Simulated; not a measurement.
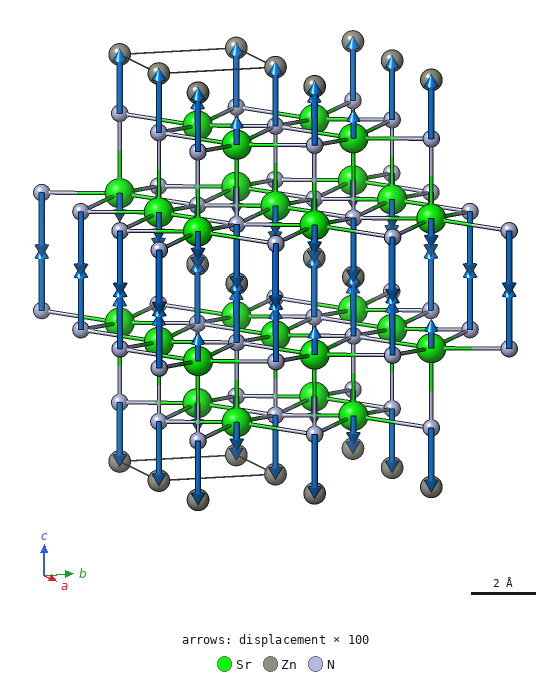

This is a relaxation of solid Sr2ZnN2 (set up in I4/mmm) (coarse preliminary run). The starting structure is drawn; blue arrows show the displacements (the part carried along by the change of the cell is left out), magnified 100 times.

A ball-and-stick model of the conventional cell (2 times the calculation's cell), repeated 2 × 2 × 1 with one cell outlined, seen slightly off an axis. Lengths and directions refer to the drawn axes.

All numbers below come from an electronic-structure code, DFT PBEsol, scalar-relativistic, plane waves, PAW.

Input file:
```yaml
crystal:
  lattice:
    - [-1.9284, 1.9284, 6.4675]
    - [1.9284, -1.9284, 6.4675]
    - [1.9284, 1.9284, -6.4675]
  atoms:
    - { symbol: Sr, position: [0.3409, 0.3409, 0.0] }
    - { symbol: Sr, position: [0.6591, 0.6591, 0.0] }
    - { symbol: Zn, position: [0.0, 0.0, 0.0] }
    - { symbol: "N", position: [0.1449, 0.1449, 0.0] }
    - { symbol: "N", position: [0.8551, 0.8551, 0.0] }
basis:
  ecutwfc: 420
kpoints:
  mp_grid: { grid: [8, 8, 8] }
hamiltonian:
  xc: pbesol
scf:
  occupations: { method: gaussian, width: 0.1 }
output:
  forces: true
  stress: true
  eigenvalues: true
relax:
  adjacent_minimum: "off"
  f_tol: 0.05
  max_steps: 80
  cell: { stress_tol: 0.5 }
```

Q: Which element moves most?

A: Nitrogen: up to 0.021 Å, against 0.009 Å for strontium.

Q: Describe the change and its energy.

A: The energy falls by 13.6 meV per atom in 3 accepted moves (4 points after the start). The largest force component goes from 0.75 to 0.015 eV/Å. The pressure goes from −3.51 to −0.02 GPa. The SCF was repeated once at an unchanged geometry on a basis and grid sized afresh for the cell, which shifted the energy by 0.8 meV per atom at most. The largest moves relative to the cell, 0.021 Å, are those of N4 and N5. N5 goes along +c. Largest moves by element: N 0.021 Å, Sr 0.009 Å. Zn stays in place. Cell: a = b 3.857 → 3.819 Å (−1.0 %), c 12.935 → 12.686 Å (−1.9 %). Volume −3.8 %. Near-neighbour distances that change, for instance: Zn3–N4 1.874 → 1.818 Å, Sr1–Sr2 3.601 → 3.563 Å, Sr1–N5 2.733 → 2.707 Å, Sr1–N4 2.535 → 2.516 Å. The space group stays I4/mmm (No. 139).

Run time: the PBEsol cell relaxation behind this (5 atoms in its input) took 2.4 min on one thread (processor not recorded). The program was a development build.
